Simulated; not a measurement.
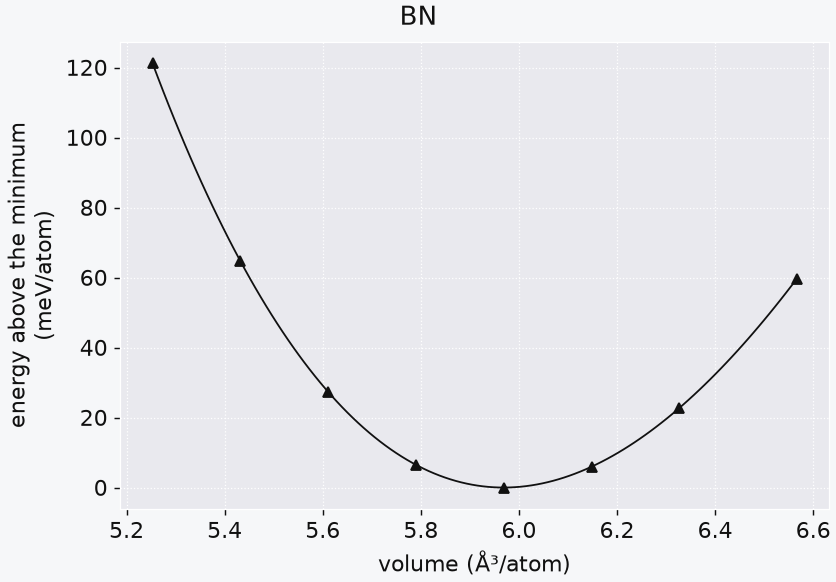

The plot gives the computed energy above the minimum against volume for BN, space group P6_3mc (No. 186).

Structure:
```yaml
crystal:
  lattice:
    - [2.55458, 0.00000, 0.00000]
    - [-1.27729, 2.21233, 0.00000]
    - [0.00000, 0.00000, 4.22451]
  atoms:
    - { symbol: B, position: [0.66667, 0.33333, 0.99981] }
    - { symbol: B, position: [0.33333, 0.66667, 0.49981] }
    - { symbol: N, position: [0.66667, 0.33333, 0.62519] }
    - { symbol: N, position: [0.33333, 0.66667, 0.12519] }
```

Method: third-order Birch-Murnaghan fit to density functional energies at scaled volumes of the given relaxed cell, shape and atoms relaxed at each volume (as far as symmetry leaves them free); energies count from the fitted minimum; plane waves with PAW datasets, Γ-centred k mesh. Level: PBE, no spin polarisation.

wave cutoff 420 eV; k mesh 12×12×6; occupations Gaussian; smearing width 0.02 eV.

From this curve and the settings, what does the calculation give for the pressure and gap on the k mesh at the same points?

The pressure falls from 59.96 GPa at volume 5.253 Å³/atom to −29.63 GPa at 6.566 Å³/atom, and changes sign near 5.97 Å³/atom. The gap on the k mesh stays open and runs from 4.926 eV at volume 5.253 Å³/atom to 5.397 eV at 6.566 Å³/atom.

```tsv
volume (Å³/atom)	pressure (GPa)	gap on the k mesh (eV)
5.253	59.96	4.926
5.432	41.62	5.015
5.611	25.72	5.091
5.790	11.95	5.166
5.969	-0.01	5.227
6.148	-10.40	5.285
6.327	-19.42	5.338
6.566	-29.63	5.397
```

Wall time of the runs with 4 atoms in the input, where recorded: PBE fixed-volume relaxation (7 runs), 7 to 8.7 s each; PBE cell relaxation, 8.1 s. They ran on one thread of Arm Neoverse V2. Launch command: `dft run input.yaml --threads 1 --pin off --max-ram 2560MiB --backend cpu --events-out ev --progress --plain --runs-dir out`. This isn't a like-for-like benchmark. The hosts were shared with other jobs. The program was a development build.
